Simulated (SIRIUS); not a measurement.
## Energy of NbC along an even scaling of the cell

System: NbC (Fm-3m, 2 atoms in the cell).
Method: Kohn-Sham DFT of a periodic cell, PBEsol, dojo-sr-pbesol-0.4.1-standard, no spin polarisation (SIRIUS 7.12.0).

The 7 runs differ only in the geometry, by an even scaling of the cell at fixed fractional positions. The structure derives from an entry of the Crystallography Open Database.

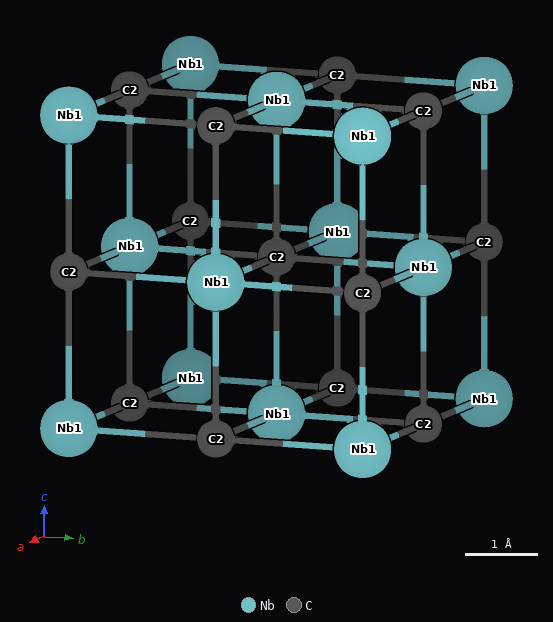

Figure 1. The structure of run 4 (ball-and-stick view of the cell 4 times as large as that of the calculation, set on its symmetry axes, seen slightly off an axis; atoms are numbered from 1 in the order of the input). An atom can appear more than once, as a periodic image.

### Input of run 4
```
{
  "control": {
    "processing_unit": "cpu",
    "verbosity": 2,
    "num_bands_to_print": 16,
    "print_forces": true,
    "print_stress": true
  },
  "parameters": {
    "electronic_structure_method": "pseudopotential",
    "xc_functionals": ["XC_GGA_X_PBE_SOL", "XC_GGA_C_PBE_SOL"],
    "gk_cutoff": 9.1,
    "pw_cutoff": 18.2,
    "ngridk": [10, 10, 10],
    "shiftk": [0, 0, 0],
    "smearing": "fermi_dirac",
    "smearing_width": 0.0018374661,
    "num_bands": 16,
    "num_mag_dims": 0,
    "num_dft_iter": 100,
    "energy_tol": 1e-08,
    "density_tol": 1e-06
  },
  "iterative_solver": {
    "type": "davidson",
    "min_tolerance": 1e-10
  },
  "mixer": {
    "type": "anderson",
    "beta": 0.7,
    "max_history": 8
  },
  "settings": {
    "tol_ne": 1e-10,
    "pseudo_grid_cutoff": 6.5
  },
  "unit_cell": {
    "lattice_vectors": [
      [0.0, 4.222687511783, 4.222687511783],
      [4.222687511783, 0.0, 4.222687511783],
      [4.222687511783, 4.222687511783, 0.0]
    ],
    "atom_coordinate_units": "lattice",
    "atom_types": ["Nb", "C"],
    "atom_files": {
      "Nb": "Nb.json",
      "C": "C.json"
    },
    "atoms": {
      "Nb": [
        [0.0, 0.0, 0.0]
      ],
      "C": [
        [0.5, 0.5, 0.5]
      ]
    }
  }
}
```

Command:
```bash
upf_to_json Nb.upf
upf_to_json C.upf
OMP_NUM_THREADS=1 sirius.scf --input=sirius.json --output=out.json --task=0
```

Lattice vectors (Å) and fractional positions of run 4:
```
   0.000000    2.234550    2.234550
   2.234550    0.000000    2.234550
   2.234550    2.234550    0.000000
Nb  0.000000  0.000000  0.000000
C   0.500000  0.500000  0.500000
```

Run 3 differs from it as follows:
```diff
-      [0.0, 4.222687511783, 4.222687511783],
-      [4.222687511783, 0.0, 4.222687511783],
-      [4.222687511783, 4.222687511783, 0.0]
+      [0.0, 4.194346473297, 4.194346473297],
+      [4.194346473297, 0.0, 4.194346473297],
+      [4.194346473297, 4.194346473297, 0.0]
```

### Results, with one run withheld

```tsv
run	volume per atom (Å³)	free energy per atom, from the lowest run given (meV)	pressure (GPa)
1	10.488	27.08	17.71
2	10.711	7.92	9.78
3	10.934	?	?
4	11.158	0.00	−3.78
5	11.381	9.25	−9.56
6	11.604	26.14	−14.76
7	11.827	49.90	−19.43
```

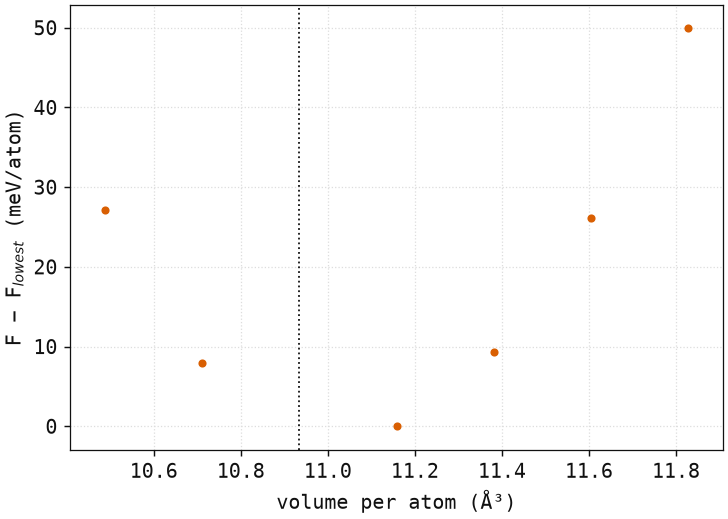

Figure 2. Free energy per atom of the runs given; the dotted line marks run 3.

What should run 3 give?

A cubic polynomial in V^(−2/3) (the Birch–Murnaghan form), fitted to the 6 runs given, misses them by under 0.01 meV per atom. With x = V^(−2/3) − 0.20003 Å⁻², it reads F = 0.49014 − 2223 x + 6.0658e+05 x² + 3.1233e+05 x³ (meV per atom). At run 3 it gives −0.76 meV per atom, and the run itself gives −0.76. The slope of the fit gives a pressure −dF/dV of 2.74 GPa there, and the run prints 2.64 GPa. The two needn't agree exactly: the fit is approximate, and the printed stress is taken on a finite basis. The fit has its minimum at 11.026 Å³ per atom, where V d²F/dV² gives 320 GPa: the bulk modulus at this level, since symmetry fixes the shape and the positions.

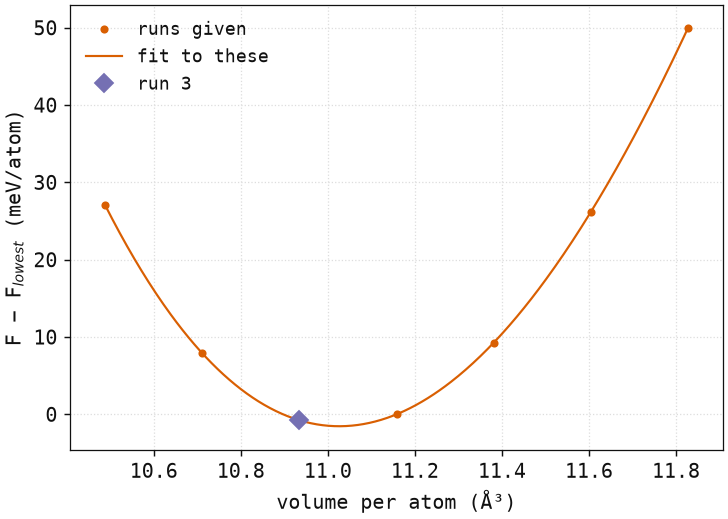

Figure 3. The fit and the withheld run.

### Some lines of the output (run 3)
```
[...]
[find] Total energy                   :     -68.30332428 (Ha),    -136.60664856 (Ry)
[find] Free energy (E-TS)             :     -68.30342695 (Ha),    -136.60685390 (Ry)
[find] Efermi                         :       0.70658518
[find] Total energy                   :     -68.30332431 (Ha),    -136.60664862 (Ry)
[find] Free energy (E-TS)             :     -68.30342698 (Ha),    -136.60685396 (Ry)
[find] Efermi                         :       0.70661118
[find] Total energy                   :     -68.30332433 (Ha),    -136.60664866 (Ry)
[find] Free energy (E-TS)             :     -68.30342699 (Ha),    -136.60685398 (Ry)
[find] Efermi                         :       0.70661682
[find] Efermi                         :       0.70661608
[find] Total energy                   :     -68.30332433 (Ha),    -136.60664865 (Ry)
[find] Efermi                         :       0.70661386
[find] Total energy                   :     -68.30332432 (Ha),    -136.60664865 (Ry)
[find] Efermi                         :       0.70661374
```

Time and hardware: 7 timed runs behind this (PBEsol single point; inputs of 2 atoms) needed 16 to 22 s of wall time each (median 21 s), on one thread of Intel Xeon 6975P-C (Granite Rapids). The hosts were shared, so the times are rough.
